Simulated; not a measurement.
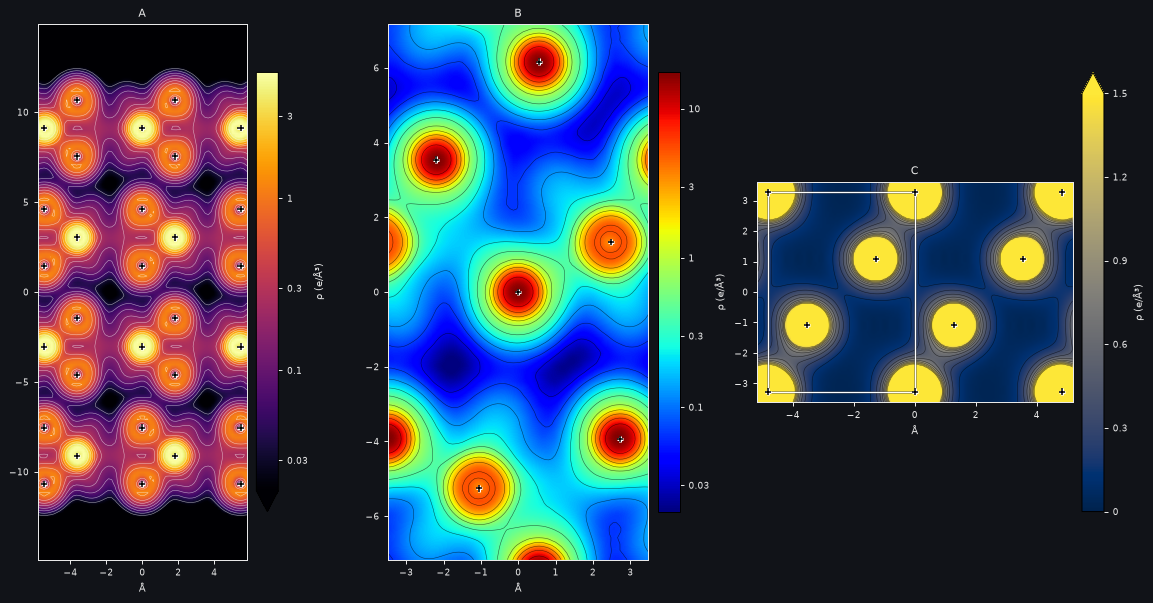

The valence pseudo-density of 3 systems, each on a plane through atoms (crosses mark nuclei in the plane).

Method: DFT PBE+D3(BJ), scalar-relativistic, plane waves, PAW.

System 1: PtSe$_{2}$, the (110) plane of the conventional cell. Space group P-3m1.

```xyz
3
Lattice="3.7715 0.0000 0.0000 -1.8857 3.2662 0.0000 0.0000 0.0000 4.8233" Properties=species:S:1:pos:R:3 pbc="T T T"
Pt    0.0000    0.0000    0.0000
Se    0.0000    2.1775    1.2804
Se    1.8857    1.0887    3.5429
```

System 2: Te$_{2}$W, the (100) plane of the conventional cell. Space group Pmn2₁.

```
Te W
1.0
     3.48331    0.00000    0.00000
     0.00000    6.26426    0.00000
     0.00000    0.00000   13.63493
Te W
8 4
Direct
  0.50000 0.70880 0.90123
  0.00000 0.29120 0.40123
  0.00000 0.64183 0.66116
  0.50000 0.35817 0.16116
  0.50000 0.14488 0.61334
  0.00000 0.85512 0.11334
  0.00000 0.20235 0.85367
  0.50000 0.79765 0.35367
  0.00000 0.45963 0.01546
  0.50000 0.54037 0.51546
  0.50000 0.10407 0.99934
  0.00000 0.89593 0.49934
```

System 3: WS$_{2}$ (slab), the (110) plane of the calculation cell, a cut from vacuum to vacuum. 

```xyz
12
Lattice="3.1555 0.0000 0.0000 -1.5777 2.7327 0.0000 0.0000 0.0000 68.7295" Properties=species:S:1:pos:R:3 pbc="T T T"
S     0.0000    1.8218   23.6746
W     1.5778    0.9109   25.2512
S     0.0000    1.8218   26.8265
S     1.5778    0.9109   29.7544
W     0.0000    1.8218   31.3290
S     1.5778    0.9109   32.9029
S     0.0000    1.8218   35.8266
W     1.5778    0.9109   37.4005
S     0.0000    1.8218   38.9751
S     1.5778    0.9109   41.9030
W     0.0000    1.8218   43.4783
S     1.5778    0.9109   45.0549
```

Match each panel to its system.

Panel A is system 3, WS$_{2}$: the plane holds S and W. W–S (2.41 Å): ρ at the midpoint is about 0.63 e/Å³. Panel B is system 2, Te$_{2}$W: the plane holds Te and W. Te–W (2.81 Å): ρ is about 0.43 e/Å³ halfway. Panel C is system 1, PtSe$_{2}$: the plane holds Pt and Se. Pt–Se (2.53 Å): ρ is about 0.56 e/Å³ halfway.

Time and hardware: 3 timed runs behind this (PBE+D3(BJ) cell relaxation; inputs of 3 to 12 atoms) took 10 s to 6.2 min of wall time each, on 1 to 8 threads of AMD EPYC 9R45 (Zen 5) or Arm Neoverse V2. Launch command of the longest: `dft run input.yaml --threads 8 --pin off --max-ram 22528MiB --backend cpu --events-out ev --progress --plain --runs-dir out`. The hosts were shared with other jobs. The program was a development build.
